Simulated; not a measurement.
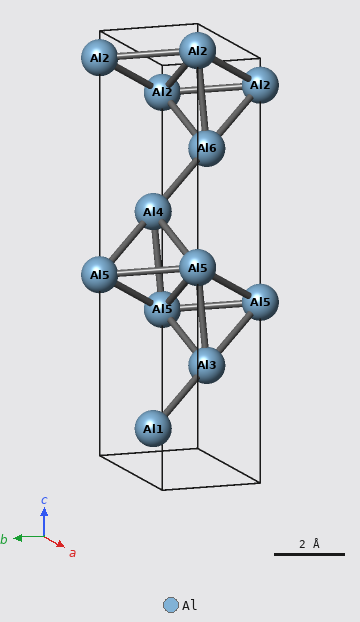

**Figure 1.** The structure as given in the input (ball-and-stick view of the cell of the calculation, set on other vectors, seen at an oblique angle; atoms are numbered from 1 in the order of the input).

**Al: one change and its effect**

System: Al (6 atoms in the cell).
Method of the first run: DFT, LDA, dispersion d3bjatm, plane waves, PAW, no spin polarisation.

The structure derives from an entry of the Crystallography Open Database. Text and figures count atoms from 1; the logs count them from 0 in places.

**Input, the first run**
```yaml
crystal:
  lattice:
    - [2.02398, -2.02398, 0.0]
    - [2.02398, 0.0, -2.02398]
    - [7.9227149192, 7.9227149192, 7.9227149192]
  atoms:
    - { symbol: Al, position: [0.6666666667, 0.6666666667, 0.0851381218] }
    - { symbol: Al, position: [0.0, 0.0, 0.9366896504] }
    - { symbol: Al, position: [0.3333333333, 0.3333333333, 0.2554484275] }
    - { symbol: Al, position: [0.6666666667, 0.6666666667, 0.596069039] }
    - { symbol: Al, position: [0.0, 0.0, 0.4257587333] }
    - { symbol: Al, position: [0.3333333333, 0.3333333333, 0.7663793447] }
basis:
  ecutwfc: 420
kpoints:
  mp_grid: { grid: [19, 19, 4] }
hamiltonian:
  xc: lda
  dispersion: d3bjatm
scf:
  occupations: { method: gaussian, width: 0.15 }
output:
  forces: true
  eigenvalues: true
  stress: true
```

Launched with:
```bash
dft run input.yaml --threads 2 --pin off --max-ram 5120MiB --backend cpu --events-out ev --progress --plain --runs-dir out
```

Hardware: 2 threads of Intel Xeon (Granite Rapids), 32 GiB of memory available, shared host.

**Output, shortened to warnings, some set-up lines, iterations and results (the first run)**
```
Warning: the engine holds no damping parameters fitted to this dispersion correction and functional, so the run takes those fitted to pbe (hamiltonian.dispersion, under Limitations)
Basis set: ecut = 420 eV, 1905 PW (Γ)
Symmetry: 12 space group operations
k-points: 150 of 1444
Initial density: superposition of atomic densities (neutral atoms: chi_scale 0, normalization atom), corrected by the library's trained network
[...]
SCF iter   1: F=—  HF=-3079.088341 eV  |F-HF|=—  |Δ(HF+E_count)|=         —  Δρ=3.39e-3  dr2=1.76e-2  ethr=1.77e-3  ⟨swp⟩=6.5  Hψ=14876  notcnv=0  defer=1
SCF iter   2: F=—  HF=-3079.085641 eV  |F-HF|=—  |Δ(HF+E_count)|=   2.70e-3  Δρ=2.11e-3  dr2=1.05e-2  ethr=9.80e-5  ⟨swp⟩=1.0  Hψ=3450  notcnv=0  defer=1
SCF iter   3: F=—  HF=-3079.085192 eV  |F-HF|=—  |Δ(HF+E_count)|=   4.49e-4  Δρ=9.62e-4  dr2=3.58e-2  ethr=5.82e-5  ⟨swp⟩=1.6  Hψ=2343  notcnv=0  defer=1  recentre
SCF iter   4: F=—  HF=-3079.083664 eV  |F-HF|=—  |Δ(HF+E_count)|=   1.53e-3  Δρ=3.77e-4  dr2=4.01e-4  ethr=5.82e-5  ⟨swp⟩=1.5  Hψ=2249  notcnv=0  defer=1
SCF iter   5: F=—  HF=-3079.083615 eV  |F-HF|=—  |Δ(HF+E_count)|=   4.87e-5  Δρ=1.44e-4  dr2=1.91e-4  ethr=2.23e-6  ⟨swp⟩=2.1  Hψ=2809  notcnv=0  defer=1
SCF iter   6: F=—  HF=-3079.083583 eV  |F-HF|=—  |Δ(HF+E_count)|=   3.17e-5  Δρ=2.30e-5  dr2=2.97e-6  ethr=1.06e-6  ⟨swp⟩=1.8  Hψ=2560  notcnv=0  defer=1
SCF iter   7: F=—  HF=-3079.083584 eV  |F-HF|=—  |Δ(HF+E_count)|=   6.70e-7  Δρ=5.23e-6  dr2=6.83e-8  ethr=5.56e-10  ⟨swp⟩=6.1  Hψ=11007  notcnv=0
SCF iter   8: F=-3079.083584 eV  HF=-3079.083584 eV  |F-HF|=2.35e-9  |Δ(HF+E_count)|=   1.03e-8  Δρ=1.99e-6  dr2=5.47e-9  ethr=3.79e-10  ⟨swp⟩=2.0  Hψ=7207  notcnv=0
SCF 1 converged in 8 iterations: F = -3079.083584 eV  dr2 = 5.47e-9
SCF converged after 8 iterations
Free energy (F): -3079.083584 eV
Harris-Foulkes:  -3079.083584 eV  (|F-HF|=2.35e-9)
Internal energy: -3079.054747 eV  (E = F + TS)
E sigma→0 (E₀):  -3079.069166 eV
Entropy (-TS):   -0.028837 eV (-4.806 meV/atom)
Fermi energy:    7.899791 eV
--- Per-component energies (eV) ---
  E_band       = 62.068993
  E_kinetic    = 138.900347
  E_local      = 53.059004  (includes V_loc(G=0)·N_el)
  E_nonlocal   = 66.085975
  E_hartree    = 2.394624
  E_xc         = -236.749048
  E_vxc        = -176.699928  (∫ρ·V_xc dr)
  E_paw        = -2659.693381  (= ΣΔE_a)
  E_vpaw       = -24.065725  (= ΣTr[D̂ρ^β])
  E_aug_tail   = -0.000024  (compensation charges beyond the density's cutoff)
  E_ewald      = -441.434409
  E_disp       = -1.952135  (pairwise vdW)
  E_core_change = 0.334299  (= ΣΔE_core)
  E_smearing   = -0.028837  (= −TS)
  E_closure    = -0.000000  (closes the sum)
  Σ components = -3079.083584   (vs F -3079.083584, Δ=0.00e0)
--- Forces (eV/Å), atoms counted from 1 ---
  atom   1  Al     0.61895780     0.61895780     0.61895780
  atom   2  Al    -0.61895780    -0.61895780    -0.61895780
  atom   3  Al    -0.01491675    -0.01491675    -0.01491675
  atom   4  Al     0.00718376     0.00718376     0.00718376
  atom   5  Al    -0.00718376    -0.00718376    -0.00718376
  atom   6  Al     0.01491675     0.01491675     0.01491675
  max |Σ_I F_I| component: 1.13e-16 eV/Å
--- Stress (GPa, compression-positive) ---
       -4.582626       0.707406       0.707406
        0.707406      -4.582626       0.707406
        0.707406       0.707406      -4.582626
  P = ⅓ Tr σ = -4.5826 GPa (-45.826 kbar)
```

The second run used a changed input.

**The two runs side by side**

```tsv
quantity	the first run	the second run
outcome	converged	converged
free energy per atom (eV)	−513.1806	−512.8552
energy per atom, smearing taken to zero (eV)	−513.1782	−512.8528
gap on the mesh (eV)	0.00	0.00
pressure (GPa)	−4.58	−1.40
largest force (eV/Å)	1.072	1.076
SCF iterations	8	8
irreducible k-points	150	150
plane waves at Γ	1905	1905
wall time (shared host)	4.3 s	4.1 s
```

Which change of the input explains these differences?

The change (lines with − go, lines with + come):
```diff
-  dispersion: d3bjatm
```

The total energies belong to different models, so their difference says nothing on which is more stable or more accurate. The pressure goes from −4.58 to −1.40 GPa. The dispersion correction adds attraction between all atoms, which pulls the cell inwards and lowers the pressure. The number of SCF iterations is the same.

**Output, shortened to warnings, some set-up lines, iterations and results (the second run)**
```
Basis set: ecut = 420 eV, 1905 PW (Γ)
Symmetry: 12 space group operations
k-points: 150 of 1444
Initial density: superposition of atomic densities (neutral atoms: chi_scale 0, normalization atom), corrected by the library's trained network
[...]
SCF iter   1: F=—  HF=-3077.136206 eV  |F-HF|=—  |Δ(HF+E_count)|=         —  Δρ=3.39e-3  dr2=1.76e-2  ethr=1.77e-3  ⟨swp⟩=6.5  Hψ=14876  notcnv=0  defer=1
SCF iter   2: F=—  HF=-3077.133506 eV  |F-HF|=—  |Δ(HF+E_count)|=   2.70e-3  Δρ=2.11e-3  dr2=1.05e-2  ethr=9.80e-5  ⟨swp⟩=1.0  Hψ=3450  notcnv=0  defer=1
SCF iter   3: F=—  HF=-3077.133057 eV  |F-HF|=—  |Δ(HF+E_count)|=   4.49e-4  Δρ=9.62e-4  dr2=3.58e-2  ethr=5.82e-5  ⟨swp⟩=1.6  Hψ=2343  notcnv=0  defer=1  recentre
SCF iter   4: F=—  HF=-3077.131528 eV  |F-HF|=—  |Δ(HF+E_count)|=   1.53e-3  Δρ=3.77e-4  dr2=4.01e-4  ethr=5.82e-5  ⟨swp⟩=1.5  Hψ=2249  notcnv=0  defer=1
SCF iter   5: F=—  HF=-3077.131480 eV  |F-HF|=—  |Δ(HF+E_count)|=   4.87e-5  Δρ=1.44e-4  dr2=1.91e-4  ethr=2.23e-6  ⟨swp⟩=2.1  Hψ=2809  notcnv=0  defer=1
SCF iter   6: F=—  HF=-3077.131448 eV  |F-HF|=—  |Δ(HF+E_count)|=   3.17e-5  Δρ=2.30e-5  dr2=2.97e-6  ethr=1.06e-6  ⟨swp⟩=1.8  Hψ=2560  notcnv=0  defer=1
SCF iter   7: F=—  HF=-3077.131449 eV  |F-HF|=—  |Δ(HF+E_count)|=   6.70e-7  Δρ=5.23e-6  dr2=6.83e-8  ethr=5.56e-10  ⟨swp⟩=6.1  Hψ=11007  notcnv=0
SCF iter   8: F=-3077.131449 eV  HF=-3077.131449 eV  |F-HF|=2.35e-9  |Δ(HF+E_count)|=   1.03e-8  Δρ=1.99e-6  dr2=5.47e-9  ethr=3.79e-10  ⟨swp⟩=2.0  Hψ=7207  notcnv=0
SCF 1 converged in 8 iterations: F = -3077.131449 eV  dr2 = 5.47e-9
SCF converged after 8 iterations
Free energy (F): -3077.131449 eV
Harris-Foulkes:  -3077.131449 eV  (|F-HF|=2.35e-9)
Internal energy: -3077.102612 eV  (E = F + TS)
E sigma→0 (E₀):  -3077.117030 eV
Entropy (-TS):   -0.028837 eV (-4.806 meV/atom)
Fermi energy:    7.899791 eV
--- Per-component energies (eV) ---
  E_band       = 62.068993
  E_kinetic    = 138.900347
  E_local      = 53.059004  (includes V_loc(G=0)·N_el)
  E_nonlocal   = 66.085975
  E_hartree    = 2.394624
  E_xc         = -236.749048
  E_vxc        = -176.699928  (∫ρ·V_xc dr)
  E_paw        = -2659.693381  (= ΣΔE_a)
  E_vpaw       = -24.065725  (= ΣTr[D̂ρ^β])
  E_aug_tail   = -0.000024  (compensation charges beyond the density's cutoff)
  E_ewald      = -441.434409
  E_core_change = 0.334299  (= ΣΔE_core)
  E_smearing   = -0.028837  (= −TS)
  E_closure    = -0.000000  (closes the sum)
  Σ components = -3077.131449   (vs F -3077.131449, Δ=0.00e0)
--- Forces (eV/Å), atoms counted from 1 ---
  atom   1  Al     0.62112730     0.62112730     0.62112730
  atom   2  Al    -0.62112730    -0.62112730    -0.62112730
  atom   3  Al    -0.01006061    -0.01006061    -0.01006061
  atom   4  Al     0.00620593     0.00620593     0.00620593
  atom   5  Al    -0.00620593    -0.00620593    -0.00620593
  atom   6  Al     0.01006061     0.01006061     0.01006061
  max |Σ_I F_I| component: 1.73e-18 eV/Å
--- Stress (GPa, compression-positive) ---
       -1.403983       0.710512       0.710512
        0.710512      -1.403983       0.710512
        0.710512       0.710512      -1.403983
  P = ⅓ Tr σ = -1.4040 GPa (-14.040 kbar)
```

For the first run: Warnings: the dispersion correction has no parameters fitted for this combination and takes those fitted for PBE.
